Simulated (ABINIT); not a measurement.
Geometry relaxation, with input and output: Si (part 2 of 2)

Continued. System: Si (Fd-3m, 2 atoms in the cell). Method: Kohn-Sham DFT of a periodic cell, PBE, JTH PAW PBE v2.0, no spin polarisation (ABINIT 10.8.3); cutoff 408.17 eV, 8×8×8 k-mesh, fermi-dirac of 0.05 eV. The structure derives from a Materials Project entry.

Geometry of the input (Å; fractional positions):
```
0.0000  2.7219  2.7219
2.7219  0.0000  2.7219
2.7219  2.7219  0.0000
Si 0.5000  0.5000  0.5000
Si 0.7500  0.7500  0.7500
```

**Output, continued**
```
     iter   Etot(hartree)      deltaE(h)  residm     nres2
 ETOT  1  -7.9731267566373    -7.973E+00 3.832E-06 1.323E-03
 ETOT  2  -7.9731302755863    -3.519E-06 1.998E-06 5.038E-05
 ETOT  3  -7.9731304789777    -2.034E-07 1.037E-06 1.016E-05
 ETOT  4  -7.9731305863183    -1.073E-07 1.113E-06 3.418E-07
 ETOT  5  -7.9731305944116    -8.093E-09 5.875E-07 1.301E-08
 ETOT  6  -7.9731305947950    -3.834E-10 6.262E-07 3.561E-10

 At SCF step    6       nres2   =  3.56E-10 < tolvrs=  1.00E-09 =>converged.

 Cartesian components of stress tensor (hartree/bohr^3)
  sigma(1 1)= -3.05715748E-05  sigma(3 2)=  0.00000000E+00
  sigma(2 2)= -3.05715748E-05  sigma(3 1)=  0.00000000E+00
  sigma(3 3)= -3.05715748E-05  sigma(2 1)=  0.00000000E+00

--- !ResultsGS
iteration_state: {dtset: 1, itime: 2, icycle: 1, }
comment   : Summary of ground state results
lattice_vectors:
- [  0.0000000,   5.1501479,   5.1501479, ]
- [  5.1501479,   0.0000000,   5.1501479, ]
- [  5.1501479,   5.1501479,   0.0000000, ]
lattice_lengths: [   7.28341,    7.28341,    7.28341, ]
lattice_angles: [ 60.000,  60.000,  60.000, ] # degrees, (23, 13, 12)
lattice_volume:   2.7320529E+02
convergence: {deltae: -3.834E-10, res2:  3.561E-10, residm:  6.262E-07, diffor: null, }
etotal    :  -7.97313059E+00
entropy   :   0.00000000E+00
fermie    :   2.02083713E-01
cartesian_stress_tensor: # hartree/bohr^3
- [ -3.05715748E-05,   0.00000000E+00,   0.00000000E+00, ]
- [  0.00000000E+00,  -3.05715748E-05,   0.00000000E+00, ]
- [  0.00000000E+00,   0.00000000E+00,  -3.05715748E-05, ]
pressure_GPa:   8.9945E-01
xred      :
- [  5.0000E-01,   5.0000E-01,   5.0000E-01, Si]
- [  7.5000E-01,   7.5000E-01,   7.5000E-01, Si]
cartesian_forces: # hartree/bohr
- [ -2.09131487E-28,   7.25570600E-45,   1.04565744E-28, ]
- [  2.09131487E-28,  -7.25570600E-45,  -1.04565744E-28, ]
force_length_stats: {min:   2.33816111E-28, max:   2.33816111E-28, mean:   2.33816111E-28, }
...

 Integrated electronic density in atomic spheres:
 ------------------------------------------------
 Atom  Sphere_radius  Integrated_density
    1        1.90945          1.53906360
    2        1.90945          1.53906360

---OUTPUT-----------------------------------------------------------------------

 Cartesian coordinates (xcart) [bohr]
  5.15014790163602E+00  5.15014790163602E+00  5.15014790163602E+00
  7.72522185246655E+00  7.72522185246655E+00  7.72522185246655E+00
 Reduced coordinates (xred)
  4.99999999997570E-01  4.99999999997570E-01  4.99999999997570E-01
  7.49999999997570E-01  7.49999999997570E-01  7.49999999997570E-01
 Cartesian forces (fcart) [Ha/bohr]; max,rms= 2.09131E-28 1.34994E-28 (free atoms)
 -2.09131487061639E-28  7.25570600343529E-45  1.04565743530819E-28
  2.09131487061639E-28 -7.25570600343529E-45 -1.04565743530819E-28
 Gradient of E wrt nuclear positions in reduced coordinates (gred)
 -5.38529044630877E-28  5.38529044630877E-28  1.07705808926175E-27
  5.38529044630877E-28 -5.38529044630877E-28 -1.07705808926175E-27
 Scale of Primitive Cell (acell) [bohr]
  7.28340901075640E+00  7.28340901075640E+00  7.28340901075640E+00
 Real space primitive translations (rprimd) [bohr]
  0.00000000000000E+00  5.15014790166106E+00  5.15014790166106E+00
  5.15014790166106E+00  0.00000000000000E+00  5.15014790166106E+00
  5.15014790166106E+00  5.15014790166106E+00  0.00000000000000E+00
 Unitary Cell Volume (ucvol) [Bohr^3]=  2.73205287006773E+02
 Angles (23,13,12)= [degrees]
  6.00000000000000E+01  6.00000000000000E+01  6.00000000000000E+01
 Lengths [Bohr]
  7.28340901075640E+00  7.28340901075640E+00  7.28340901075640E+00
 Stress tensor in cartesian coordinates (strten) [Ha/bohr^3]
 -3.05715748047113E-05  0.00000000000000E+00  0.00000000000000E+00
  0.00000000000000E+00 -3.05715748047113E-05  0.00000000000000E+00
  0.00000000000000E+00  0.00000000000000E+00 -3.05715748047106E-05
 Total energy (etotal) [Ha]= -7.97313059479499E+00

 Difference of energy with previous step (new-old):
           Absolute (Ha)=-3.83990E-05
           Relative     =-4.81607E-06

--- Iteration: ( 3/60) Internal Cycle: (1/1)
--------------------------------------------------------------------------------

---SELF-CONSISTENT-FIELD CONVERGENCE--------------------------------------------

--- !BeginCycle
iteration_state: {dtset: 1, itime: 3, icycle: 1, }
solver: {iscf: 17, nstep: 100, nline: 4, wfoptalg: 10, }
tolerances: {tolvrs: 1.00E-09, }
...

     iter   Etot(hartree)      deltaE(h)  residm     nres2
 ETOT  1  -7.9731450519766    -7.973E+00 1.017E-05 8.456E-03
 ETOT  2  -7.9731673388899    -2.229E-05 1.033E-07 3.249E-04
 ETOT  3  -7.9731687291802    -1.390E-06 5.540E-08 6.595E-05
 ETOT  4  -7.9731694590763    -7.299E-07 2.101E-08 2.291E-06
 ETOT  5  -7.9731695149600    -5.588E-08 1.112E-08 8.920E-08
 ETOT  6  -7.9731695176237    -2.664E-09 3.884E-09 2.255E-09
 ETOT  7  -7.9731695177644    -1.407E-10 4.503E-09 1.057E-10

 At SCF step    7       nres2   =  1.06E-10 < tolvrs=  1.00E-09 =>converged.

 Cartesian components of stress tensor (hartree/bohr^3)
  sigma(1 1)= -2.94774996E-07  sigma(3 2)=  0.00000000E+00
  sigma(2 2)= -2.94774996E-07  sigma(3 1)=  0.00000000E+00
  sigma(3 3)= -2.94774996E-07  sigma(2 1)=  0.00000000E+00

--- !ResultsGS
iteration_state: {dtset: 1, itime: 3, icycle: 1, }
comment   : Summary of ground state results
lattice_vectors:
- [  0.0000000,   5.1669464,   5.1669464, ]
- [  5.1669464,   0.0000000,   5.1669464, ]
- [  5.1669464,   5.1669464,   0.0000000, ]
lattice_lengths: [   7.30717,    7.30717,    7.30717, ]
lattice_angles: [ 60.000,  60.000,  60.000, ] # degrees, (23, 13, 12)
lattice_volume:   2.7588740E+02
convergence: {deltae: -1.407E-10, res2:  1.057E-10, residm:  4.503E-09, diffor: null, }
etotal    :  -7.97316952E+00
entropy   :   0.00000000E+00
fermie    :   1.98980617E-01
cartesian_stress_tensor: # hartree/bohr^3
- [ -2.94774996E-07,   0.00000000E+00,   0.00000000E+00, ]
- [  0.00000000E+00,  -2.94774996E-07,   0.00000000E+00, ]
- [  0.00000000E+00,   0.00000000E+00,  -2.94774996E-07, ]
pressure_GPa:   8.6726E-03
xred      :
- [  5.0000E-01,   5.0000E-01,   5.0000E-01, Si]
- [  7.5000E-01,   7.5000E-01,   7.5000E-01, Si]
cartesian_forces: # hartree/bohr
- [ -2.08451569E-28,   4.16903138E-28,  -3.12677354E-28, ]
- [  2.08451569E-28,  -4.16903138E-28,   3.12677354E-28, ]
force_length_stats: {min:   5.61273027E-28, max:   5.61273027E-28, mean:   5.61273027E-28, }
...

 Integrated electronic density in atomic spheres:
 ------------------------------------------------
 Atom  Sphere_radius  Integrated_density
    1        1.90945          1.54762650
    2        1.90945          1.54762650

---OUTPUT-----------------------------------------------------------------------

 Cartesian coordinates (xcart) [bohr]
  5.16694642328021E+00  5.16694642328021E+00  5.16694642328021E+00
  7.75041963493287E+00  7.75041963493287E+00  7.75041963493287E+00
 Reduced coordinates (xred)
  4.99999999997570E-01  4.99999999997570E-01  4.99999999997570E-01
  7.49999999997570E-01  7.49999999997570E-01  7.49999999997570E-01
 Cartesian forces (fcart) [Ha/bohr]; max,rms= 4.16903E-28 3.24051E-28 (free atoms)
 -2.08451569074478E-28  4.16903138148955E-28 -3.12677353611716E-28
  2.08451569074478E-28 -4.16903138148955E-28  3.12677353611716E-28
 Gradient of E wrt nuclear positions in reduced coordinates (gred)
 -5.38529044630877E-28  2.69264522315439E-27 -1.07705808926175E-27
  5.38529044630877E-28 -2.69264522315439E-27  1.07705808926175E-27
 Scale of Primitive Cell (acell) [bohr]
  7.30716570789355E+00  7.30716570789355E+00  7.30716570789355E+00
 Real space primitive translations (rprimd) [bohr]
  0.00000000000000E+00  5.16694642330532E+00  5.16694642330532E+00
  5.16694642330532E+00  0.00000000000000E+00  5.16694642330532E+00
  5.16694642330532E+00  5.16694642330532E+00  0.00000000000000E+00
 Unitary Cell Volume (ucvol) [Bohr^3]=  2.75887402707105E+02
 Angles (23,13,12)= [degrees]
  6.00000000000000E+01  6.00000000000000E+01  6.00000000000000E+01
 Lengths [Bohr]
  7.30716570789355E+00  7.30716570789355E+00  7.30716570789355E+00
 Stress tensor in cartesian coordinates (strten) [Ha/bohr^3]
 -2.94774995816946E-07  0.00000000000000E+00  0.00000000000000E+00
  0.00000000000000E+00 -2.94774995816729E-07  0.00000000000000E+00
  0.00000000000000E+00  0.00000000000000E+00 -2.94774995816729E-07
 Total energy (etotal) [Ha]= -7.97316951776435E+00

 Difference of energy with previous step (new-old):
           Absolute (Ha)=-3.89230E-05
           Relative     =-4.88176E-06

 At Broyd/MD step   3, gradients are converged :
  max grad (force/stress) = 2.9477E-05 < tolmxf= 2.0000E-04 ha/bohr (free atoms)

================================================================================

 ----iterations are completed or convergence reached----

 Mean square residual over all n,k,spin=   24.972E-12; max=  45.030E-10
 reduced coordinates (array xred) for    2 atoms
       0.499999999998      0.499999999998      0.499999999998
       0.749999999998      0.749999999998      0.749999999998
 rms dE/dt=  1.7588E-27; max dE/dt=  2.6926E-27; dE/dt below (all hartree)
    1       0.000000000000      0.000000000000     -0.000000000000
    2       0.000000000000     -0.000000000000      0.000000000000

 cartesian coordinates (angstrom) at end:
    1      2.73423029530172     2.73423029530172     2.73423029530172
    2      4.10134544295923     4.10134544295923     4.10134544295923

 cartesian forces (hartree/bohr) at end:
    1     -0.00000000000000     0.00000000000000    -0.00000000000000
    2      0.00000000000000    -0.00000000000000     0.00000000000000
 frms,max,avg= 3.2405113E-28 4.1690314E-28   0.000E+00  0.000E+00  0.000E+00 h/b

 cartesian forces (eV/Angstrom) at end:
    1     -0.00000000000000     0.00000000000000    -0.00000000000000
    2      0.00000000000000    -0.00000000000000     0.00000000000000
 frms,max,avg= 1.6663379E-26 2.1438021E-26   0.000E+00  0.000E+00  0.000E+00 e/A
 length scales=  7.307165707894  7.307165707894  7.307165707894 bohr
              =  3.866785566286  3.866785566286  3.866785566286 angstroms
 Fermi (or HOMO) energy (eV) =   5.41454   Average Vxc (eV)=  -9.39380
 Eigenvalues (   eV  ) for nkpt=  29  k points:
 kpt#   1, nband=  8, wtk=  0.00195, kpt=  0.0000  0.0000  0.0000 (reduced coord)
  -6.72582    5.10506    5.10506    5.10506    7.66753    7.66753    7.66753    8.21605
 prteigrs : prtvol=0 or 1, do not print more k-points.

--- !EnergyTerms
iteration_state     : {dtset: 1, itime: 3, icycle: 1, }
comment             : Components of total free energy in Hartree
kinetic             :  2.99124237969337E+00
hartree             :  5.57492407456015E-01
xc                  : -4.76503422675026E+00
Ewald energy        : -8.34039698162130E+00
psp_core            :  2.74446988829307E-01
local_psp           : -2.37710744287971E+00
PAW spherical_terms :  3.68619010344187E+00
internal            : -7.97316677183071E+00
'-kT*entropy'       : -7.08916469899227E-07
total_energy        : -7.97316748074718E+00
total_energy_eV     : -2.16960939922507E+02
...

--- !EnergyTermsDC
iteration_state     : {dtset: 1, itime: 3, icycle: 1, }
comment             : '"Double-counting" decomposition of free energy'
band_energy         :  2.68627944429803E-02
Ewald energy        : -8.34039698162130E+00
psp_core            :  2.74446988829307E-01
xc_dc               : -1.93348480955665E+00
PAW spherical_terms :  1.99940319905778E+00
internal            : -7.97316880884788E+00
'-kT*entropy'       : -7.08916469899227E-07
total_energy_dc     : -7.97316951776435E+00
total_energy_dc_eV  : -2.16960995352568E+02
...

--- !EnergyTermsWithPAWCore
iteration_state     : {dtset: 1, itime: 3, icycle: 1, }
comment             : 'Components of total free energy, including PAW core contributions'
Total energy        : -5.80071490680894E+02
Total energy DC     : -5.80071492717911E+02
Total energy (eV)   : -1.57845493831998E+04
Total energy DC (eV): -1.57845494386298E+04
...

 Cartesian components of stress tensor (hartree/bohr^3)
  sigma(1 1)= -2.94774996E-07  sigma(3 2)=  0.00000000E+00
  sigma(2 2)= -2.94774996E-07  sigma(3 1)=  0.00000000E+00
  sigma(3 3)= -2.94774996E-07  sigma(2 1)=  0.00000000E+00

-Cartesian components of stress tensor (GPa)         [Pressure=  8.6726E-03 GPa]
- sigma(1 1)= -8.67257980E-03  sigma(3 2)=  0.00000000E+00
- sigma(2 2)= -8.67257980E-03  sigma(3 1)=  0.00000000E+00
- sigma(3 3)= -8.67257980E-03  sigma(2 1)=  0.00000000E+00

== END DATASET(S) ==============================================================
================================================================================

 -outvars: echo values of variables after computation  --------
            acell      7.3071657079E+00  7.3071657079E+00  7.3071657079E+00 Bohr
           etotal     -7.9731695178E+00
            fcart     -2.0845156907E-28  4.1690313815E-28 -3.1267735361E-28
                       2.0845156907E-28 -4.1690313815E-28  3.1267735361E-28
            rprim      0.0000000000E+00  7.0710678119E-01  7.0710678119E-01
                       7.0710678119E-01  0.0000000000E+00  7.0710678119E-01
                       7.0710678119E-01  7.0710678119E-01  0.0000000000E+00
           strten     -2.9477499582E-07 -2.9477499582E-07 -2.9477499582E-07
                       0.0000000000E+00  0.0000000000E+00  0.0000000000E+00
           xangst      2.7342302953E+00  2.7342302953E+00  2.7342302953E+00
                       4.1013454430E+00  4.1013454430E+00  4.1013454430E+00
             xred      5.0000000000E-01  5.0000000000E-01  5.0000000000E-01
                       7.5000000000E-01  7.5000000000E-01  7.5000000000E-01
 Calculation completed.
```

**Trajectory as extended XYZ (Å, eV, eV/Å), 3 frames, from step=0 to step=2**
```
2
Lattice="0.0000 2.7219 2.7219 2.7219 0.0000 2.7219 2.7219 2.7219 0.0000" Properties=species:S:1:pos:R:3:forces:R:3 step=0 energy=-216.95889
Si    2.7219    2.7219    2.7219    0.0000   0.0000   0.0000
Si    4.0828    4.0828    4.0828    0.0000   0.0000   0.0000
2
Lattice="0.0000 2.7253 2.7253 2.7253 0.0000 2.7253 2.7253 2.7253 0.0000" Properties=species:S:1:pos:R:3:forces:R:3 step=1 energy=-216.95994
Si    2.7253    2.7253    2.7253    0.0000   0.0000   0.0000
Si    4.0880    4.0880    4.0880    0.0000   0.0000   0.0000
2
Lattice="0.0000 2.7342 2.7342 2.7342 0.0000 2.7342 2.7342 2.7342 0.0000" Properties=species:S:1:pos:R:3:forces:R:3 step=2 energy=-216.96099
Si    2.7342    2.7342    2.7342    0.0000   0.0000   0.0000
Si    4.1013    4.1013    4.1013    0.0000   0.0000   0.0000
```

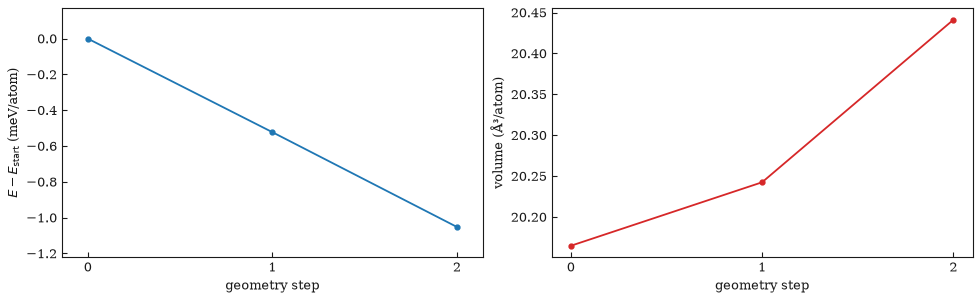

Figure 1. Progress of the relaxation, step by step (steps are counted from 0). The atoms keep their places relative to the cell (all moves are under 0.005 Å). Cell: a = b = c 5.444 → 5.468 Å (+0.5 %). Volume +1.4 %. Distances before and after: Si1–Si2 2.357 → 2.368 Å. The space group stays Fd-3m (No. 227). Over 2 geometry steps the energy falls by 1.1 meV per atom. All forces vanish by symmetry, so only the cell relaxes. (Atoms are counted from 1 in the order of the input.)

Command: `abinit run.abi > log 2>&1`.
